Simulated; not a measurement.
System: Cu₃Sn, space group Pmmn (No. 59).

The given structure:
```
Cu Sn
1.0
     4.18855    0.00000    0.00000
     0.00000    5.37368    0.00000
     0.00000    0.00000    4.74790
Cu Sn
6 2
Cartesian
  2.0943 0.0000 1.3977
  0.0000 2.6868 3.3502
  0.0000 1.3229 0.7285
  0.0000 4.0508 0.7285
  2.0943 4.0098 4.0194
  2.0943 1.3639 4.0194
  0.0000 0.0000 3.1046
  2.0943 2.6868 1.6433
```

How it was computed, with an electronic-structure code: harmonic phonon frequencies at the zone centre with atoms at rest in the given cell, without the long-range term of polar modes, the three translations left out, imaginary frequencies are negative; plane waves with PAW datasets, Γ-centred k mesh. Level: LDA, no spin polarisation.

| setting | value |
| --- | --- |
| wave cutoff | 420 eV |
| k mesh | 8×8×8 |
| occupations | Fermi–Dirac |
| smearing width | 0.15 eV |
| pressure | 0 GPa |
| phonon method | linear response |

Predict the zone-centre optical phonon frequencies (the three acoustic modes are left out).

No frequency is imaginary, so the structure is stable to these displacements (zone-boundary modes weren't tested here). The highest mode lies at 233.4 cm⁻¹.

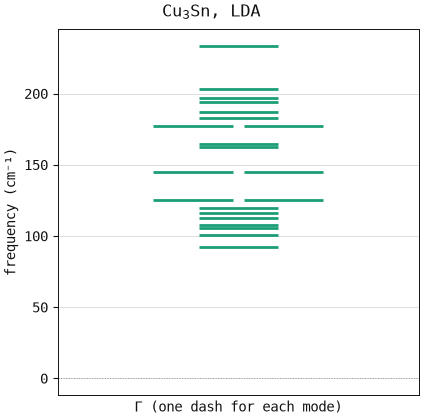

Keep in mind: metal sensitive to the k mesh.

The LDA phonon run behind this took 18 min of wall time on 4 threads of Intel Xeon at 2.5 GHz (Skylake/Cascade Lake), with a peak memory of 4.7 GiB. Command: `dft run input.yaml --threads 4 --pin off --max-ram 12288MiB --backend cpu --events-out ev --progress --plain --runs-dir out`. The host was shared, so the time is rough. The program was a development build.
